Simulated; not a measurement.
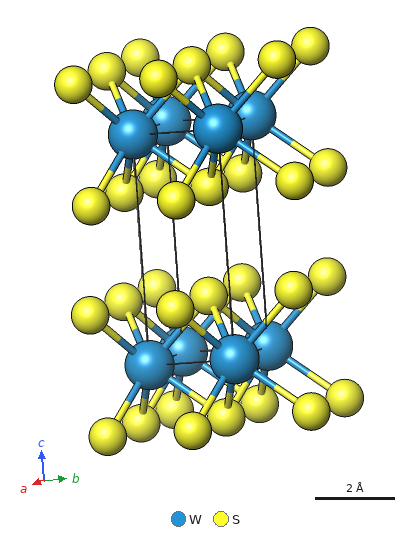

An orthographic ball-and-stick view of the structure, slightly off an axis. The cell (the run's own, in a reduced setting) is outlined; an atom on or near a face, edge or corner is repeated at each equivalent position. Some neighbours outside the box are added.

```xyz
3
Lattice="-1.5786 2.7342 0.0000 -3.1572 0.0000 0.0000 -1.5786 0.9114 6.0393" Properties=species:S:1:pos:R:3 pbc="T T T"
W    -4.7358    2.7342    0.0119
S    -4.7358    2.7342    4.4792
S    -3.1572    1.8228    1.5851
```

Calculation details: DFT LDA, scalar-relativistic, plane waves, PAW; wavefunction cutoff 420 eV, k-points about 0.19 Å⁻¹ apart, Gaussian smearing of 0.02 eV, no spin polarisation.

### What does a Bader analysis give?

W +1.27 e; S -0.64 e.

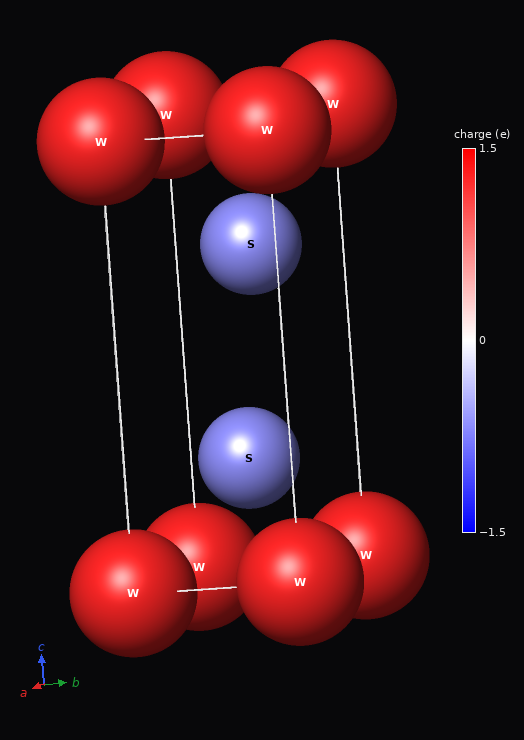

The atoms coloured by those charges.

Origin of the cell: a structure as deposited in the Crystallography Open Database. Earlier steps of the study may have refined or changed the cell and positions. The program was used for an electronic-structure calculation on it.

At this level of theory the cell isn't at rest (stretched, at -4 GPa), so its distances can differ from those at equilibrium, the more so the softer the solid.

Time and hardware: the LDA single point behind this (3 atoms in its input) needed 95 s of wall time on one thread of Arm Neoverse V1, with a peak memory of 0.57 GiB. Command: `dft run input.yaml --threads 1 --pin off --max-ram 2560MiB --backend cpu --events-out ev --progress --plain --runs-dir out`. The host was shared with other jobs. The program was a development build.
